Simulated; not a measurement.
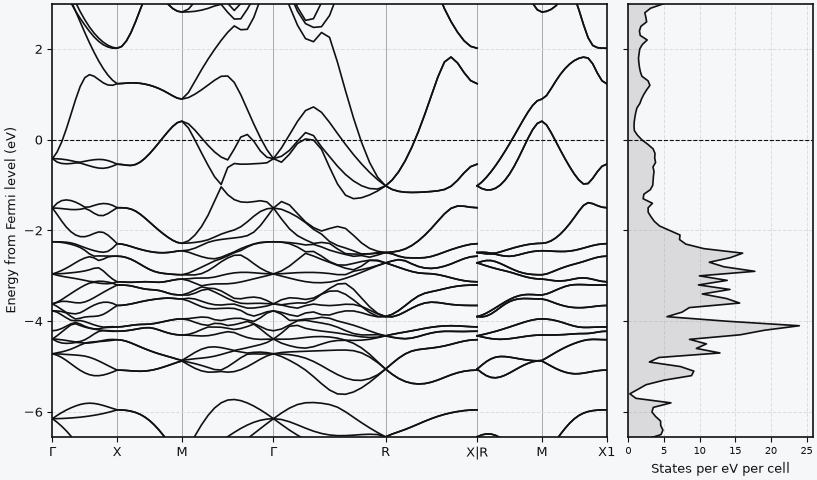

Band structure and density of states. Energies are counted from the Fermi level.

Which of these calculations gave it?
A. NbN, space group Fm-3m, 2 atoms in the cell; PBE+SOC
B. BaGa2H2, space group P-3m1, 5 atoms in the cell; PBE
C. AlPd, space group P2_13 (No. 198), 8 atoms in the cell; PBE

Answer. C. A metal: 4 bands cross the Fermi level along this path. A simple cubic lattice: the path Γ–X–M–Γ–R–X|R–M–X1 runs through the special points of its Brillouin zone. The density of states at the Fermi level isn't well fixed here: it changes fast, and within 0.3 eV it runs from 0.8 to 3.7 per eV and cell.

Level of theory: DFT PBE, scalar-relativistic, plane waves, PAW, no spin polarisation, 8×8×8 k mesh, 420 eV cutoff, Gaussian smearing of 0.1 eV.

Time and hardware: 3 timed runs behind this (inputs of 2 to 8 atoms) took 27 to 97 s of wall time each, on 1 to 2 threads of Arm Neoverse V1 or Arm Neoverse V2. The hosts were shared with other jobs. The program was a development build.
